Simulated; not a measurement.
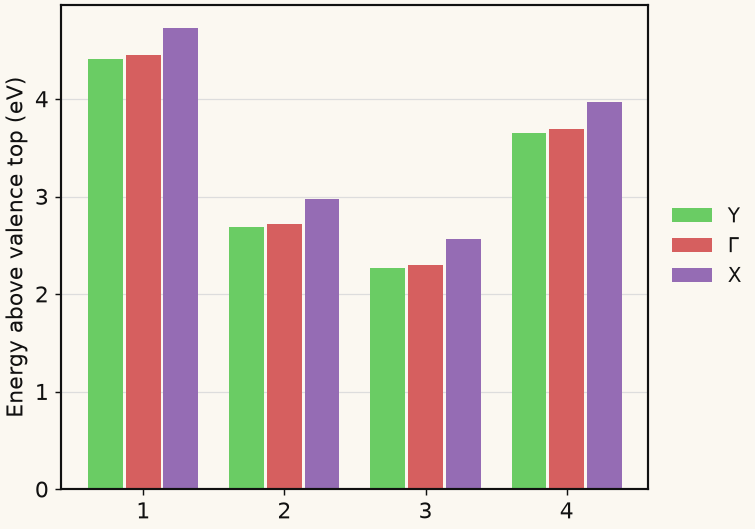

Lowest conduction level at each named k point, counted from the valence-band top at R, by several methods on one cell of Ta2O5, space group Cmmm (No. 65), 7 atoms in the primitive cell, relaxed with r2SCAN; a = 3.84 Å, b = 3.86 Å, c = 6.79 Å, α = 90.00°, β = 106.41°, γ = 90.00°. All runs are without spin-orbit coupling and carry no moments. In reduced coordinates of the cell that was run, Y is (0, 0, 0.5), X is (0.543, 0, −0.272) and R is (0.5, −0.5, 0). The cell is at 5 GPa in PBE.

Which column is which method? They are r2SCAN, HSE06, PBE and PBE0.

1 is PBE0; 2 is r2SCAN; 3 is PBE; 4 is HSE06.

| method | program | Y (eV) | Γ (eV) | X (eV) |
| --- | --- | --- | --- | --- |
| PBE | unnamed code | 2.27 | 2.30 | 2.56 |
| r2SCAN | unnamed code | 2.69 | 2.72 | 2.97 |
| HSE06 | unnamed code | 3.65 | 3.69 | 3.97 |
| PBE0 | unnamed code | 4.41 | 4.45 | 4.73 |

Does PBE0 shift these levels rigidly from PBE?

The shifts are +2.14 eV at Y, +2.15 eV at Γ and +2.17 eV at X, and at points that aren't plotted +2.35 eV (Z), +2.38 eV (T), +2.18 eV (S), +2.29 eV (R) and +2.29 eV (A): over the named points that both runs hold, a spread of 0.24 eV on a mean of 2.24 eV, so one shift describes them only roughly.

Settings. PBE: built-in PAW set, 8×6×8 k mesh, 420 eV cutoff, Fermi-Dirac smearing of 0.02 eV. r2SCAN: built-in PAW set, 8×6×8 k mesh, 500 eV cutoff, fixed occupations. HSE06: built-in PAW set, 4×4×4 k mesh, 420 eV cutoff, fixed occupations. PBE0: built-in PAW set, 4×4×4 k mesh, 420 eV cutoff, fixed occupations.

Spin-orbit coupling is left out, which matters for Ta. The cell comes from a database of computed structures, and whether it is the stable form of this composition wasn't checked. r2SCAN, HSE06 and PBE0: the PAW data sets were made with another functional. LDA, GGA and most meta-GGA functionals understate gaps. HSE06 and PBE0: the k mesh is coarse, so the values aren't converged, least of all with exact exchange. In reduced coordinates of the cell that was run, Z is (0, −0.5, 0), T is (0, −0.5, 0.5), S is (0.5, 0, 0), R is (0.5, −0.5, 0) and A is (0.543, −0.5, −0.272).

Wall-clock times with 7 atoms in the input: PBE band structure, 9.9 s; r2SCAN single point, 25 s; PBE0 single point, 88 s; HSE06 single point, 90 s. They ran on 4 threads of Arm Neoverse V1. Launch command: `dft run input.yaml --threads 4 --pin off --max-ram 6451MiB --backend cpu --events-out ev --progress --plain --runs-dir out`. Each time covers all that its run computed. The hosts were shared with other jobs. The program was a development build.
